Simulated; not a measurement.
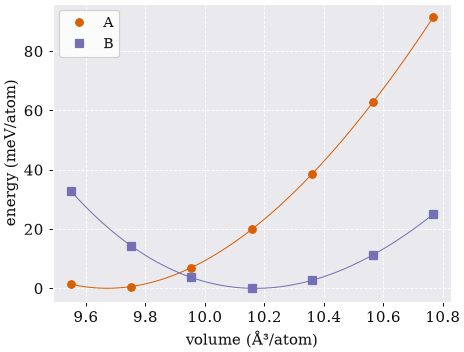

The figure compares two calculations of the energy against volume, each curve from its own zero. The first is for TiC, space group Fm-3m (No. 225).

The cell holds 2 atoms.

Method: plane-wave DFT, no spin polarisation; energies at scaled volumes of the given cell, shape and fractions fixed, counted from the fit's minimum, third-order Birch-Murnaghan fit. Level: PBE.

| setting | value |
| --- | --- |
| k mesh | 11×11×11 |
| occupations | Fermi–Dirac |
| smearing width | 0.05 eV |
| potentials | built-in PAW |
| wave cutoff | 420 eV |
| density cutoff | 1680 eV |

In the second, the level changes from PBE to LDA.

Question: Which of A and B is the second calculation, and what did the change do?

Answer: A. The equilibrium volume falls from 10.17 to 9.67 Å³/atom (−4.9 %) and the bulk modulus rises from 250 to 283 GPa (+13 %). As usual, the local density approximation binds more tightly than this gradient-corrected functional.

V0 and the bulk modulus come from third-order Birch–Murnaghan fits.

Wall times with 2 atoms in the input: PBE single point (7 runs), 1 to 1.3 s each; LDA single point (7 runs), 1 to 1.3 s each; PBE equation of state, 7.8 s; LDA equation of state, 8.7 s. They ran on 2 threads of Arm Neoverse N1. This isn't a like-for-like benchmark. The hosts were shared, and the program was a development build.
